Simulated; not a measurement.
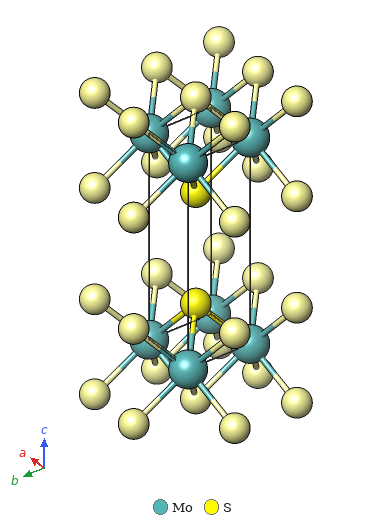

View from a general direction, drawn as a ball-and-stick model. Atoms at the boundary of the conventional unit cell (the box) are drawn once for each face, edge or corner they touch. Periodic images bonded to atoms of the box are shown as well, in fainter colours.

Edges and angles: a = 3.171 Å, b = 3.171 Å, c = 6.761 Å, α = 90.00°, β = 90.00°, γ = 120.00°.

Connected in the drawing: Mo–S up to 3.03 Å (cut-off distances).

What is the formula unit?

Answer. MoS$_{2}$. The cell holds 1 Mo, 2 S, counting shared atoms by their share.

Determine the space group.

Answer. P-6m2 (No. 187), with Mo on 1a and S on 2h.

What does the coordination shell of Mo look like?

Answer. Each Mo has six S in a trigonal prismatic arrangement at about 2.4 Å. Some metal-metal contacts may not be counted.

It goes back to a structure listed in the Materials Project. The cell was then strained or its atoms displaced on purpose. An electronic-structure calculation with the program was run on it.

Cost: the r2SCAN single point behind this (3 atoms in its input) needed 2.5 s (wall time) on 4 threads of Intel Xeon 6975P-C (Granite Rapids), with a peak memory of 0.54 GiB. The host was shared, so the time is rough. The program was a development build.
